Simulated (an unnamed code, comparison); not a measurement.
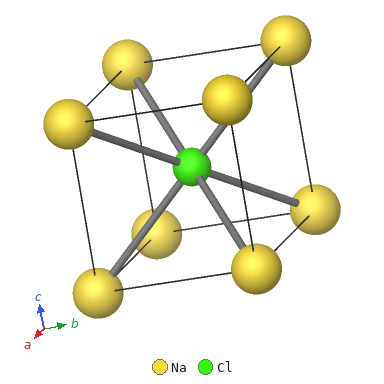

System: NaCl (B1 rocksalt), space group Fm-3m (No. 225). The picture shows the cell.

The given structure:
```
CELL_PARAMETERS angstrom
0.00000 2.81000 2.81000
2.81000 0.00000 2.81000
2.81000 2.81000 0.00000
ATOMIC_POSITIONS crystal
Na 0.00000 0.00000 0.00000
Cl 0.50000 0.50000 0.50000
```

How it was computed, with the unnamed code: density functional and related methods for the ideal system with static nuclei, beside a published experiment.

measurement temperature 300 K; method r2SCAN; wave cutoff 500 eV; k mesh 8x8x8.

The measurement: earlier experiment; bulk crystal.

Where a cell is printed it is the start; the values come from the cell relaxed at the level named.

Predict the comparison of calculated and measured values of the elastic constant. The cases: C11; C12; C44.

The mean deviation, computed less measured, is 2.96 GPa and the mean absolute deviation 3.88 GPa. The largest miss is that of C11: 59.20 computed against 49.80 GPa measured. The values, computed (measured): C11 59.20 (49.80); C12 11.62 (13.00); C44 13.65 (12.80).

| value | computed elastic constant (GPa) | measured |
| --- | --- | --- |
| C11 | 59.20 | 49.80 |
| C12 | 11.62 | 13.00 |
| C44 | 13.65 | 12.80 |

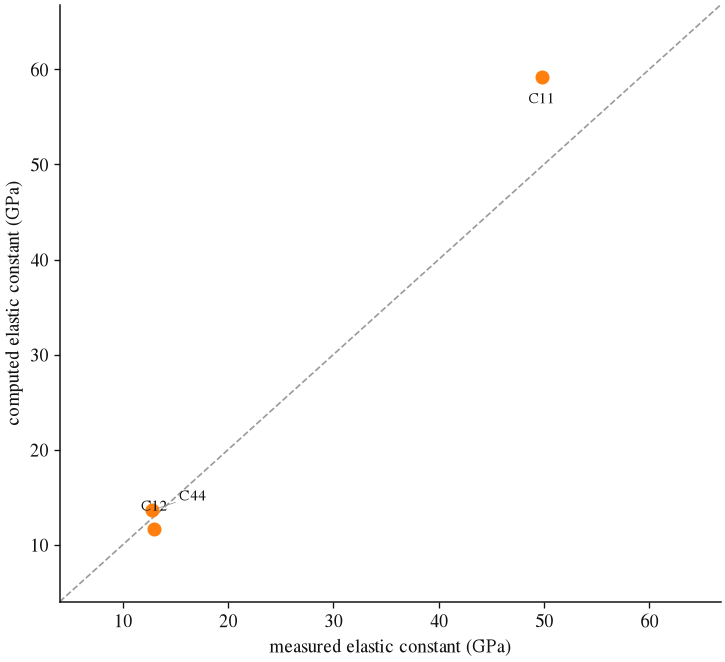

The dashed line marks perfect agreement.

Caveats: measured value quoted from an earlier experiment; about the measurement of C11: Literature value at room temperature; same elastic constant; room-temperature measurement against static calculation; about the measurement of C12: Literature value at room temperature; same elastic constant; room-temperature measurement against static calculation; about the measurement of C44: Literature value at room temperature; same elastic constant; room-temperature measurement against static calculation.

Notes kept with the whole set of runs made for this paper; some concern runs or levels that aren't shown here:
- Warning in the output of PBE, cutoff lowered to 240 eV elastic on 8×8×8: Warning: basis.ecutwfc = 240 eV is below the records' recommended 420 eV, and the density's cutoff is lower with it unless basis.ecutrho_ratio is high enough to keep the records' density cutoff: compare with a run at a higher cutoff
- The PBE, cutoff lowered to 240 eV energy-volume fit is poor and is not used.
- The levels marked 'coarse k mesh' or 'cutoff lowered' are unconverged on purpose, to show what the saving costs.
- The runs used are flagged as follows: the cutoff lies below the one recommended for the datasets (PBE, cutoff lowered to 240 eV elastic on 8×8×8).
- A check of the database entry that serves as start cell says: an axis about 0.4 % short against later determinations. It is no reference to that extent; relaxed levels don't depend on it.
- Finished on this crystal but giving none of the quantities compared: G0W0 on PBE, dielectric-dependent PBE0, r2SCANh, LC-wPBE.

Timing: 14 of the runs behind this (unnamed code; inputs of 2 atoms) took 1.2 to 16 s of wall time each (median 3.9 s), on 1 to 4 threads of various Arm Neoverse and Intel Xeon processors. Among them: PBE cell relaxation (3 runs), 1.2 to 5 s each on one thread; PBE+D3(BJ) cell relaxation, 2.8 s on one thread; PBE elastic-constant run (3 runs), 2.3 to 7.2 s each on one thread; r2SCAN cell relaxation, 4 s on one thread; r2SCAN elastic-constant run, 16 s on one thread. Launch command of the longest: `dft run input.yaml --threads 1 --pin off --max-ram 2560MiB --backend cpu --events-out ev --progress --plain --runs-dir out`. Each time covers all that its run computed. The hosts were shared with other jobs. The unnamed code was a development build.
